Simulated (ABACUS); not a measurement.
## Pb: 7 runs along one coordinate

System: Pb (Im-3m, 1 atom in the cell).
Method: Kohn-Sham DFT of a periodic cell, PBE, PseudoDojo NC SR 0.4.1 PBE standard, no spin polarisation (ABACUS 3.10.1).

The 7 runs differ only in the geometry, by an even scaling of the cell at fixed fractional positions. The structure derives from a Materials Project entry.

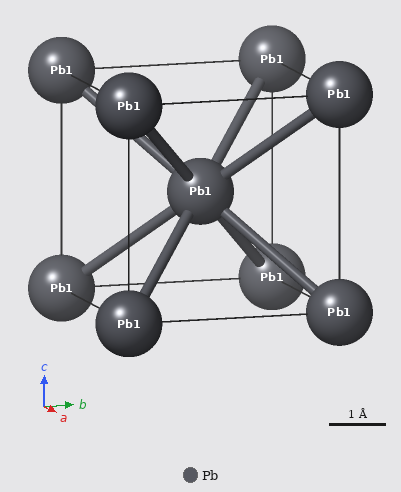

Figure 1. The structure of run 4 (ball-and-stick view of the cell 2 times as large as that of the calculation, set on its symmetry axes, seen slightly off an axis; atoms are numbered from 1 in the order of the input).

**Input of run 4**
```
INPUT_PARAMETERS
suffix              Pb
calculation         scf
basis_type          lcao
pseudo_dir          ./
orbital_dir         ./
symmetry            1
dft_functional      pbe
ecutwfc             100
pseudo_rcut         10
nspin               1
nbands              11
ks_solver           genelpa
smearing_method     fd
smearing_sigma      0.00367493
scf_thr             1e-07
scf_nmax            100
mixing_type         broyden
mixing_beta         0.7
cal_force           1
cal_stress          1
out_mul             1
```

**File STRU of run 4**
```
ATOMIC_SPECIES
Pb 207.2000 Pb.upf

NUMERICAL_ORBITAL
Pb_confined-atom_8au_2s2p2d.orb

LATTICE_CONSTANT
1.8897261246

LATTICE_VECTORS
-1.9796595667 1.9796595667 1.9796595667
1.9796595667 -1.9796595667 1.9796595667
1.9796595667 1.9796595667 -1.9796595667

ATOMIC_POSITIONS
Direct

Pb
0.0
1
0.0000000000 0.0000000000 0.0000000000 1 1 1
```

**File KPT of run 4**
```
K_POINTS
0
Gamma
9 9 9 0 0 0
```

Command:
```bash
OMP_NUM_THREADS=1 mpirun -np 4 abacus > log
```

Lattice vectors (Å) and fractional positions of run 4:
```
  -1.979660    1.979660    1.979660
   1.979660   -1.979660    1.979660
   1.979660    1.979660   -1.979660
Pb  0.000000  0.000000  0.000000
```

Run 3 differs from it as follows:
```diff
--1.9796595667 1.9796595667 1.9796595667
-1.9796595667 -1.9796595667 1.9796595667
-1.9796595667 1.9796595667 -1.9796595667
+-1.9663728605 1.9663728605 1.9663728605
+1.9663728605 -1.9663728605 1.9663728605
+1.9663728605 1.9663728605 -1.9663728605
```

**Results, with one run withheld**

```tsv
run	volume per atom (Å³)	free energy per atom, from the lowest run given (meV)	pressure (GPa)
1	29.172	53.60	5.60
2	29.792	34.43	4.32
3	30.413	?	?
4	31.034	9.80	2.12
5	31.654	3.37	1.21
6	32.275	0.24	0.42
7	32.896	0.00	−0.27
```

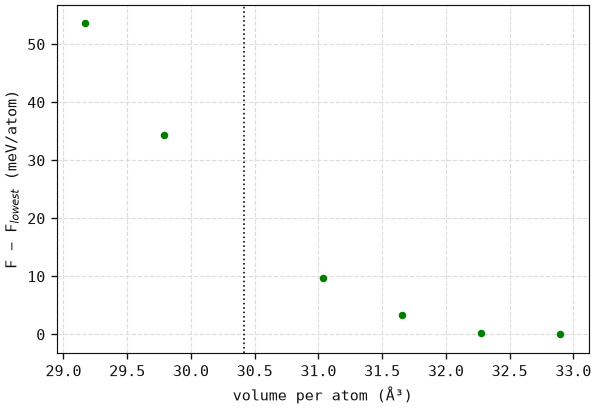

Figure 2. Free energy per atom of the runs given; the dotted line marks run 3.

Fit the runs given and predict run 3.

A cubic polynomial in V^(−2/3) (the Birch–Murnaghan form), fitted to the 6 runs given, misses them by at most 0.01 meV per atom. With x = V^(−2/3) − 0.10114 Å⁻², it reads F = 9.0869 + 5870.8 x + 9.4625e+05 x² + 6.844e+06 x³ (meV per atom). At run 3 it gives 20.00 meV per atom, and the run itself gives 20.00. The slope of the fit gives a pressure −dF/dV of 3.15 GPa there, and the run prints 3.16 GPa. The fit has its minimum at 32.633 Å³ per atom, where V d²F/dV² gives 36.8 GPa: the bulk modulus at this level, since symmetry fixes the shape and the positions.

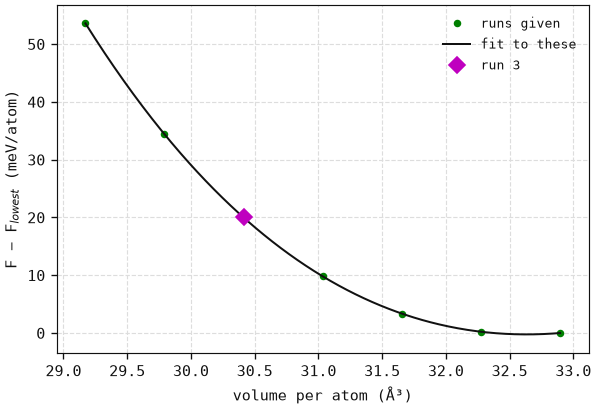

Figure 3. The fit and the withheld run.

**Some lines of the output (run 3)**
```
[...]
                          Volume (Bohr^3) = 205.236
                             Volume (A^3) = 30.4128
 E_Fermi        0.8467426229         11.5205244102
 E_Fermi        0.8433957844         11.4749883375
 E_Fermi        0.8427375691         11.4660328591
 E_Fermi        0.8424235657         11.4617606234
 E_Fermi        0.8424210696         11.4617266622
 E_Fermi        0.8424205959         11.4617202166
 E_KS(sigma->0) -140.7551976613      -1915.0727113093
 E_Fermi        0.8424207415         11.4617221979
 final etot is -1915.074898 eV
 EFERMI = 11.461722198 eV
 TOTAL-PRESSURE: 31.579159 KBAR
 !FINAL_ETOT_IS -1915.0748980041453251 eV
```

Notes: Points of doubt noted for this run: home made orbitals. Spin–orbit coupling is left out, which matters for Pb.

Wall time of the runs: PBE equation of state (6 runs), 2.5 to 2.7 s each; PBE single point, 2.7 s. They ran on 4 MPI ranks of Intel Xeon at 2.6 GHz (Ice Lake). Each time covers all that its run computed. The hosts were shared with other jobs.
